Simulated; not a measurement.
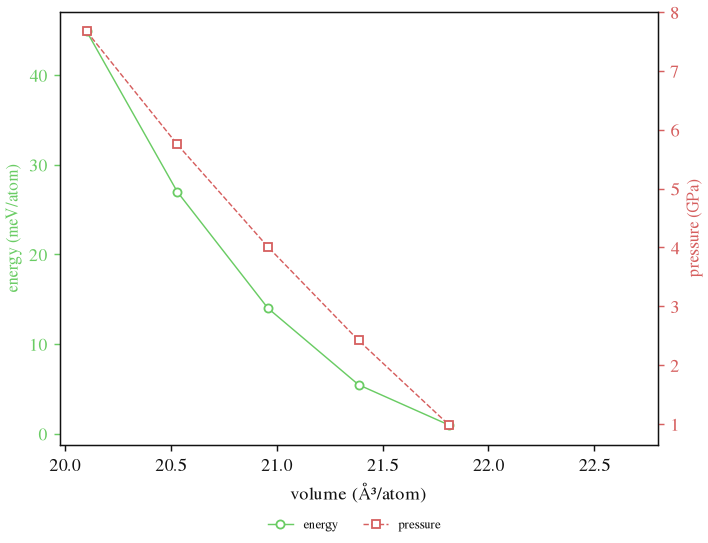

Plotted: energy and pressure against volume for YbP, space group Fm-3m (No. 225).

Cell as given: a = 3.926 Å, b = 3.926 Å, c = 3.926 Å, α = 60.00°, β = 60.00°, γ = 60.00°; 2 atoms.

Method: all-electron LAPW DFT, collinear spins; energies at scaled volumes of the given cell, shape and fractions fixed, counted from the fit's minimum, third-order Birch-Murnaghan fit. Level: PBE, collinear spin.

```
         setting                                   value
          k mesh                                   8×8×8
     occupations                             Fermi–Dirac
  smearing width                                 0.05 eV
      potentials  all electron LAPW, scalar relativistic
program settings              basis error eV/atom 0.0005
```

The points at volume 22.24 Å³/atom and 22.67 Å³/atom are left out of the plot. What values does the calculation give there?

| volume (Å³/atom) | energy (meV/atom) | pressure (GPa) |
| --- | --- | --- |
| 22.24 | 0.12 | −0.33 |
| 22.67 | 2.62 | −1.52 |

Note: the program warns: seeded moment not kept.

Time and hardware: the PBE equation of state behind this (2 atoms in its input) needed 3.8 min of wall time on 2 threads of Arm Neoverse V1. The host was shared, and the program was a development build.
